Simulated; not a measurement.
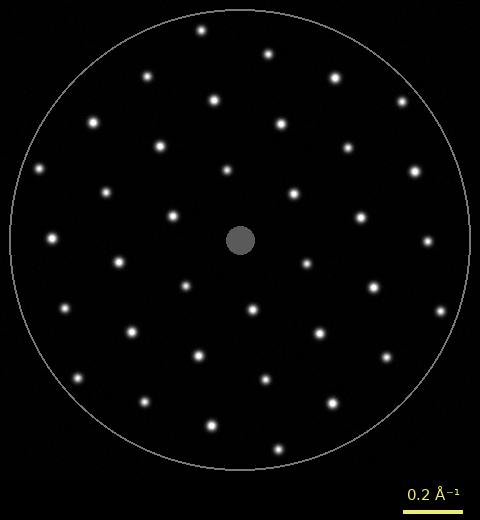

Simulated LEED pattern at 140 eV and normal incidence, from the upper face of a slab model. Spot positions follow from the surface net; brightness is a rough single-scattering estimate from the outer layers, good only for telling present from absent.

> What surface net do the spots show?

The spots form a hexagonal reciprocal net with shortest vectors 0.243 and 0.243 Å⁻¹ at 60.0°. The primitive real-space mesh has edges 4.75 and 4.75 Å at 60.0° (or its supplement) and area 19.6 Å².

The slab has composition InBi (6 atoms a cell, 8.8 Å thick). Structure: the end point of a relaxation in a fixed cell with DFT PBEsol, scalar-relativistic, plane waves, PAW.

Timing: the PBEsol relaxation behind this (6 atoms in its input) took 2.4 min on one thread (processor not recorded). The program was a development build.
